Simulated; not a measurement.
The input:

```yaml
crystal:
  lattice:
    - [4.258, 0.0, 0.0]
    - [0.0, 4.258, 0.0]
    - [0.0, 0.0, 4.258]
  atoms:
    - { symbol: Au, position: [0.0, 0.0, 0.0] }
    - { symbol: Cs, position: [0.5, 0.5, 0.5] }
kpoints:
  mp_grid: { grid: [4, 4, 4] }
  band_path:
    path:
      - [0.0, 0.0, 0.0]
      - [0.0, 0.5, 0.0]
      - [0.5, 0.5, 0.0]
      - [0.0, 0.0, 0.0]
      - [0.5, 0.5, 0.5]
      - [0.0, 0.5, 0.0]
    npoints: 6
scf:
  occupations: { method: fermi_dirac, width: 0.05 }
hamiltonian:
  xc: pbesol
  pseudopotentials: { kind: all_electron, lapw: { basis_error: 0.001 } }
magnetization:
  noncollinear: true
  spin_orbit: true
output:
  forces: true
  stress: true
  eigenvalues: true
```

System: CsCl-type CsAu, space group Pm-3m (No. 221), 2 atoms in the cell.

Level of theory: PBEsol, all-electron LAPW, relativistic spinors, spin-orbit coupling, no magnetisation, 4×4×4 k mesh, Fermi-Dirac smearing of 0.05 eV.

What does the calculation give for the electronic structure? The path is Γ–X–M–Γ–R–X.

A semiconductor. The gap along this path is 0.86 eV and indirect, from the valence-band top at R to the conduction-band bottom at X; the smallest direct gap is 1.14 eV, at R. The top valence band spans 1.5 eV and the lowest conduction band 3.2 eV. The direct gaps are 1.66 eV at X, 4.29 eV at M and 5.53 eV at Γ.

LDA, GGA and most meta-GGA functionals understate gaps.

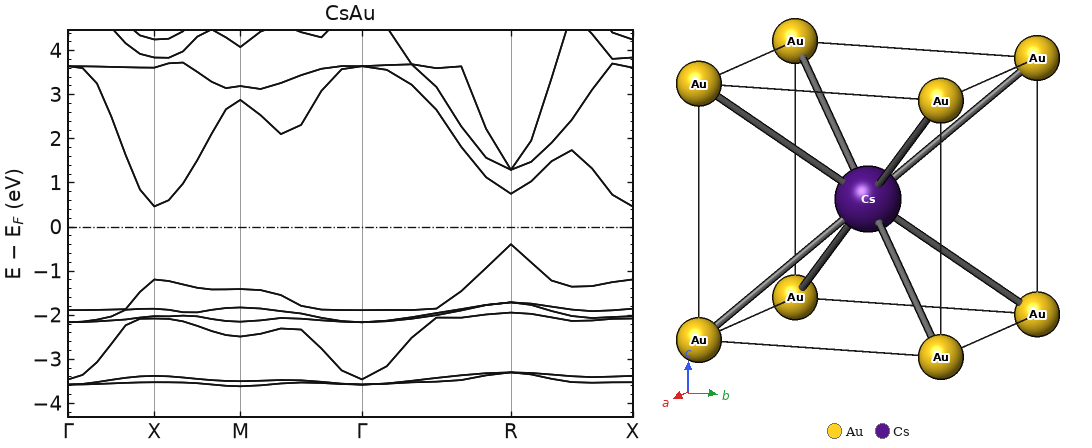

Band structure, beside the structure. Energies are counted from the Fermi level. The path has few k points, so lines between them are rough.

Cost: the PBEsol band structure with spin-orbit coupling behind this (2 atoms in its input) took 82 s (wall time) on one thread of Intel Xeon at 2.5 GHz (Skylake/Cascade Lake), with a peak memory of 0.47 GiB. Command: `dft run input.yaml --threads 1 --pin off --max-ram 3072MiB --backend cpu --events-out ev --progress --plain --runs-dir out`. The host was shared with other jobs. The program was a development build.
